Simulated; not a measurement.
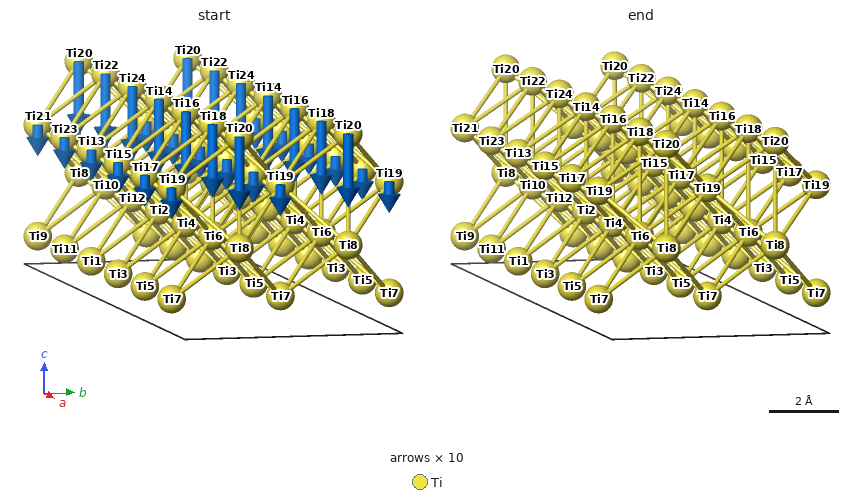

The structure of a slab of composition Ti (cut from the Im-3m phase) before (left) and after (right) a constrained relaxation, at one scale. The blue arrows give the displacements, 10 times their true length.

Style: ball-and-stick. Shown: the 1 × 2 repeat of the cell, outlined in the plane, without the vacuum (origin shifted), slightly off an axis.

Case: flat (0 0 1) slab. 12 atoms are held fixed.

The calculation used DFT PBE, scalar-relativistic, plane waves, PAW.

Input
```yaml
crystal:
  lattice:
    - [19.533033156, 0.0, 0.0]
    - [0.0, 3.255505526, 0.0]
    - [0.0, 0.0, 18.511011052]
  atoms:
    - { symbol: Ti, position: [0.0, 0.0, 0.081032851] }
    - { symbol: Ti, position: [0.0833333333, 0.5, 0.168967149] }
    - { symbol: Ti, position: [0.1666666667, 0.0, 0.081032851] }
    - { symbol: Ti, position: [0.25, 0.5, 0.168967149] }
    - { symbol: Ti, position: [0.3333333333, 0.0, 0.081032851] }
    - { symbol: Ti, position: [0.4166666667, 0.5, 0.168967149] }
    - { symbol: Ti, position: [0.5, 0.0, 0.081032851] }
    - { symbol: Ti, position: [0.5833333333, 0.5, 0.168967149] }
    - { symbol: Ti, position: [0.6666666667, 0.0, 0.081032851] }
    - { symbol: Ti, position: [0.75, 0.5, 0.168967149] }
    - { symbol: Ti, position: [0.8333333333, 0.0, 0.081032851] }
    - { symbol: Ti, position: [0.9166666667, 0.5, 0.168967149] }
    - { symbol: Ti, position: [0.0, 0.0, 0.2569014471] }
    - { symbol: Ti, position: [0.0833333333, 0.5, 0.3448357451] }
    - { symbol: Ti, position: [0.1666666667, 0.0, 0.2569014471] }
    - { symbol: Ti, position: [0.25, 0.5, 0.3448357451] }
    - { symbol: Ti, position: [0.3333333333, 0.0, 0.2569014471] }
    - { symbol: Ti, position: [0.4166666667, 0.5, 0.3448357451] }
    - { symbol: Ti, position: [0.5, 0.0, 0.2569014471] }
    - { symbol: Ti, position: [0.5833333333, 0.5, 0.3448357451] }
    - { symbol: Ti, position: [0.6666666667, 0.0, 0.2569014471] }
    - { symbol: Ti, position: [0.75, 0.5, 0.3448357451] }
    - { symbol: Ti, position: [0.8333333333, 0.0, 0.2569014471] }
    - { symbol: Ti, position: [0.9166666667, 0.5, 0.3448357451] }
basis:
  ecutwfc: 420
kpoints:
  mp_grid: { grid: [2, 10, 1] }
hamiltonian:
  xc: pbe
scf:
  occupations: { method: gaussian, width: 0.1 }
output:
  forces: true
  eigenvalues: true
  populations: true
  write_density: true
  write_potential: true
  elf: true
  volumetric_format: npy
relax:
  adjacent_minimum: "off"
  f_tol: 0.02
  max_steps: 45
  constraints: [{ sites: [0, 1, 2, 3, 4, 5, 6, 7, 8, 9, 10, 11] }]
efield:
  axis: 3
  dipole_correction: true
  ramp_width: 0.04
```

Run as
```bash
dft run input.yaml --threads 4 --pin off --max-ram 9216MiB --backend cpu --events-out ev --progress --plain --runs-dir out
```

Summarise the run.

Answer. The energy falls by 0.299 eV per cell of the calculation in 3 accepted moves (4 points after the start). The largest force component left free by the constraints goes from 0.59 to 0.0094 eV/Å. 1 step only repeated the SCF at the same geometry. The largest moves, 0.22 Å, are those of Ti14, Ti16, Ti18, Ti20, Ti22 and Ti24. Ti14 goes along the normal (−c). The cell stays as it was. Some distances before and after: Ti10–Ti22 3.256 → 3.039 Å, Ti11–Ti23 3.256 → 3.163 Å, Ti13–Ti14 2.819 → 2.750 Å, Ti10–Ti21 2.819 → 2.767 Å. Among the angles between lasting bonds that change: Ti15–Ti16–Ti17 109.5° → 113.7°, Ti15–Ti16–Ti15 70.5° → 72.6°. Cost: 4.3 min on 4 threads of Intel(R) Xeon(R) 6975P-C (Granite Rapids) (shared host), peak memory 4.5 GiB.
